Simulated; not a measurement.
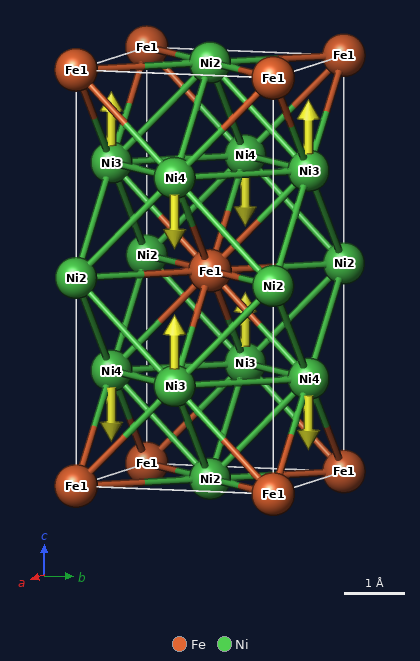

The lowest optical mode of solid FeNi3, space group I4/mmm (No. 139), at the zone centre. The yellow arrows are the displacements of the atoms (eigenvector over the root of the mass), of arbitrary overall length and sign. Style: ball-and-stick. Shown: the conventional cell (2 times the calculation's cell), slightly off an axis. Lengths and directions refer to the drawn axes.

Computed with an electronic-structure code, DFT PBE, scalar-relativistic, plane waves, PAW.

The input:
```yaml
crystal:
  lattice:
    - [-1.771310235, 1.771310235, 3.54404223]
    - [1.771310235, -1.771310235, 3.54404223]
    - [1.771310235, 1.771310235, -3.54404223]
  atoms:
    - { symbol: Fe, position: [0.0, 0.0, 0.0], spin: 3.12 }
    - { symbol: Ni, position: [0.5, 0.5, 0.0], spin: 0.7 }
    - { symbol: Ni, position: [0.75, 0.25, 0.5], spin: 0.72 }
    - { symbol: Ni, position: [0.25, 0.75, 0.5], spin: 0.72 }
basis:
  ecutwfc: 420
kpoints:
  mp_grid: { grid: [18, 18, 18] }
hamiltonian:
  xc: pbe
scf:
  occupations: { method: gaussian, width: 0.2 }
output:
  eigenvalues: true
  populations: true
magnetization:
  spin_polarized: true
phonons:
  method: dfpt
  eigenvectors: true
```

Launched with:
```bash
dft run input.yaml --threads 4 --pin off --max-ram 8192MiB --backend cpu --events-out ev --progress --plain --runs-dir out
```

The frequencies depend somewhat on the k-mesh and the smearing.

**Is this crystal at a minimum with respect to the drawn distortion?**

Yes: this softest mode has a real frequency, and so have all others here. That speaks for this wave vector alone: the rest of the zone isn't judged here. This is the B₁g mode at 6.01 THz, the lowest optical level, Raman-active by symmetry. The Fe and Ni (2b) atoms stay at rest; all motion is along c; atoms of one kind move against one another, with no net shift of their sublattice.

Run time: the PBE phonon run behind this took 14 min of wall time on 4 threads of Intel Xeon 6975P-C (Granite Rapids), with a peak memory of 5.4 GiB. The host was shared with other jobs. The program was a development build.
